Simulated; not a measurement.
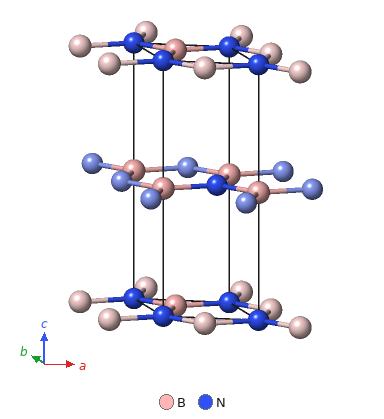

Ball-and-stick representation of a periodic structure, projected slightly off an axis. The parallelepiped is the conventional unit cell. Atoms of adjacent cells appear where they bond to atoms in the box, in fainter colours.

Bonding distances used: B–N up to 1.80 Å (cut-off distances).

Question: What composition does the cell have?

Answer: BN. The cell holds 2 B, 2 N, counting shared atoms by their share.

Question: What kind of lattice is this?

Answer: Primitive hexagonal.

Question: What space-group symmetry does the structure have?

Answer: P-6m2 (No. 187), with B on 1b, B on 1c, N on 1a and N on 1f.

Question: What is B bonded to?

Answer: Three N in a trigonal planar arrangement.

Question: To which atoms is each N bonded?

Answer: Three B in a trigonal planar arrangement.

Question: What extended units do the bonds make?

Answer: The bonds build BN layers parallel to (001).

It derives from a structure as deposited in the Crystallography Open Database. Earlier steps of the study may have refined or changed the cell and positions. It went into a calculation with the program.

Run time: the PBE+D3(BJ) single point behind this (16 atoms in its input) needed 0.96 s (wall time) on 4 threads (processor not recorded). The command was `dft run input.yaml --threads 4 --pin off --max-ram 5120MiB --backend cpu --events-out ev --progress --plain --runs-dir out`. The program was a development build.
